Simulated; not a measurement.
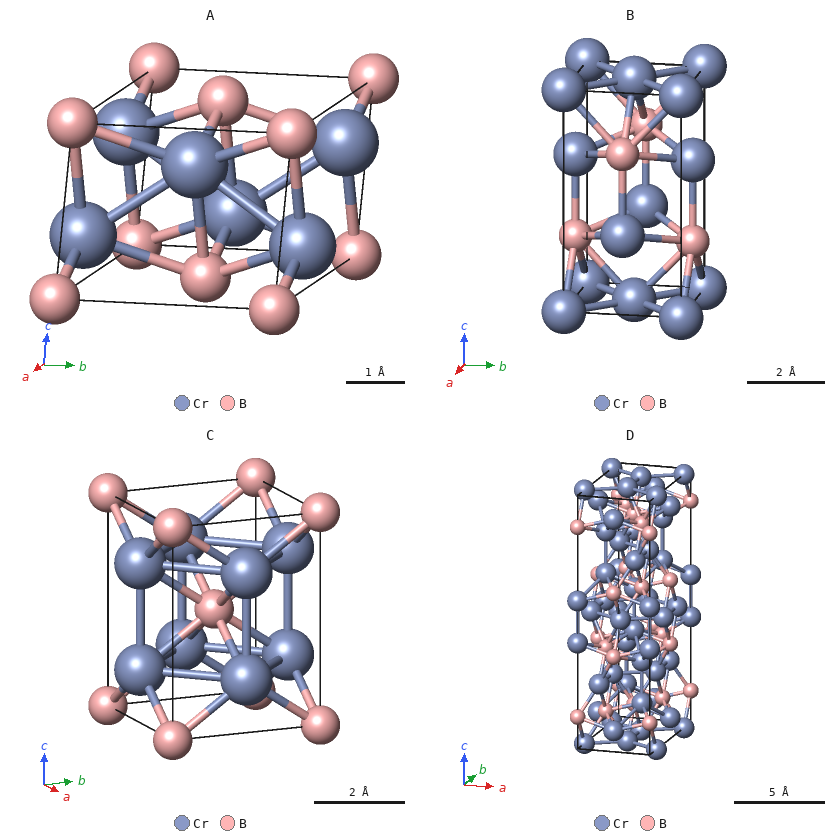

Four structures of Cr$_{2}$B, each relaxed to rest (conventional cells in solid outline, small ones repeated, each panel with its own scale). Method: DFT PBE, scalar-relativistic, plane waves, PAW, without spin polarisation (spin-restricted runs, not always the ground states).

Give the type and space group of each panel.

A: 6 atoms a cell on a base-centred monoclinic lattice, C2/m; B: 6 atoms a cell on a primitive tetragonal lattice, P4/nmm; C: 6 atoms a cell on a body-centred tetragonal lattice, I4/mmm; D: 48 atoms a cell on a face-centred orthorhombic lattice, Fddd.

Rank them by energy, lowest first.

D, then B (+232 meV/atom), A (+445 meV/atom) and C (+511 meV/atom), energies at zero smearing.

Collect the results in a table.

| panel | structure | E − E(lowest) (meV/atom) | volume (Å³/atom) | gap (eV) |
| --- | --- | --- | --- | --- |
| D | Fddd | 0 | 9.4 | metal |
| B | P4/nmm | 232 | 9.7 | metal |
| A | C2/m | 445 | 10.2 | metal |
| C | I4/mmm | 511 | 10.4 | metal |

Some of these may be structure types tried for this composition rather than known phases, and the most stable form need not be among them. Gaps are taken on the k-mesh, the band path or extra points of each run.

Cost: 4 timed runs behind this (PBE cell relaxation; inputs of 3 to 12 atoms) took 69 s to 2.8 min of wall time each, on 1 to 4 threads of various Arm Neoverse and Intel Xeon processors. Launch command of the longest: `dft run input.yaml --threads 1 --pin off --max-ram 2560MiB --backend cpu --events-out ev --progress --plain --runs-dir out`. The hosts were shared with other jobs. The program was a development build.
